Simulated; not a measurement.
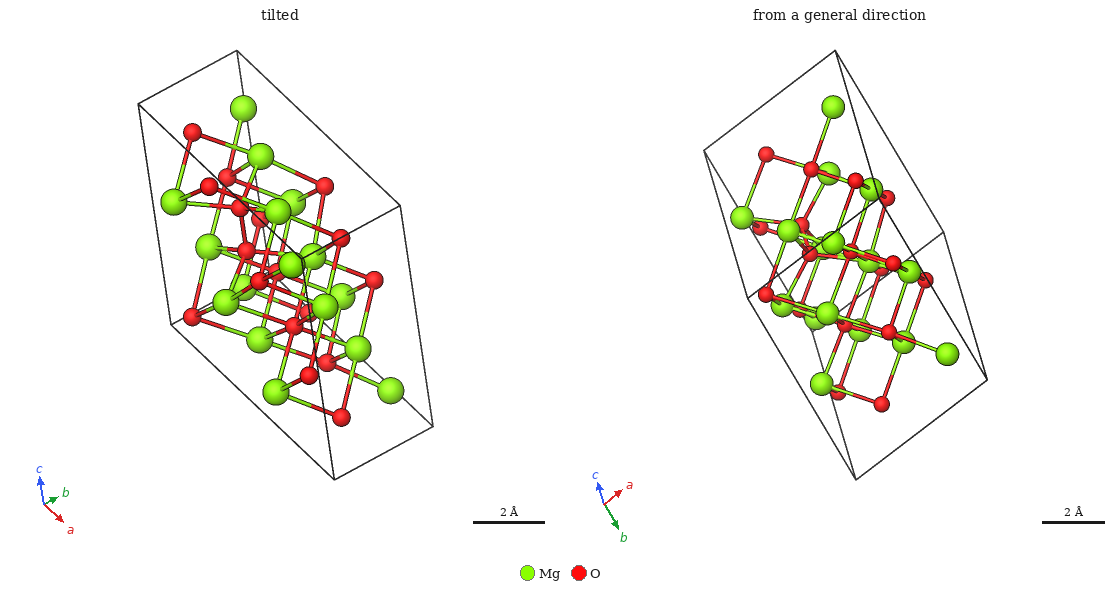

Crystal structure, ball-and-stick style, seen slightly off an axis and from a general direction. The outline marks the supercell. The host is MgO, in a cell of 32 sites, and the cell is neutral.

**What kind of defect was put in?**

An interstitial oxygen atom. It is bonded to three Mg and one O in a distorted tetrahedral arrangement (about 1.9 Å to Mg, 1.4 Å to O).

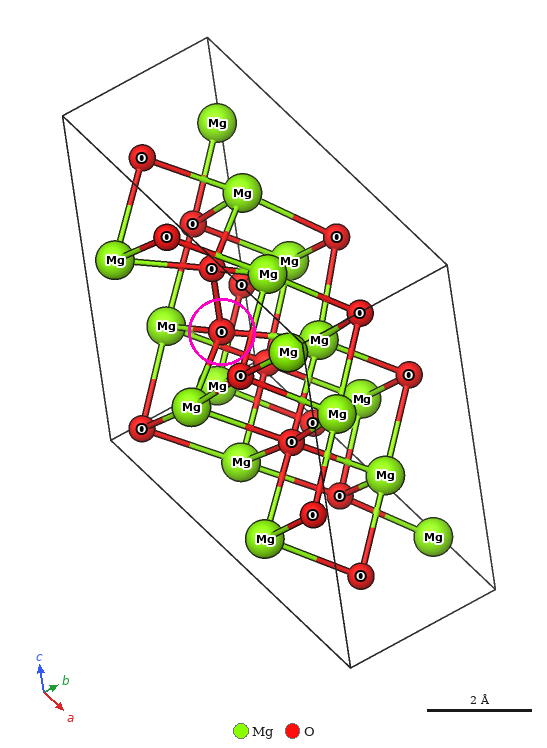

The same cell with a ring at the defect's site.

The atoms were relaxed in the host's cell with DFT PBE, scalar-relativistic, plane waves, PAW.

The PBE relaxation behind this (33 atoms in its input) took 43 s on 8 threads of Arm Neoverse V2, with a peak memory of 1.2 GiB. The machine was shared, so the time is rough. The program was a development build.
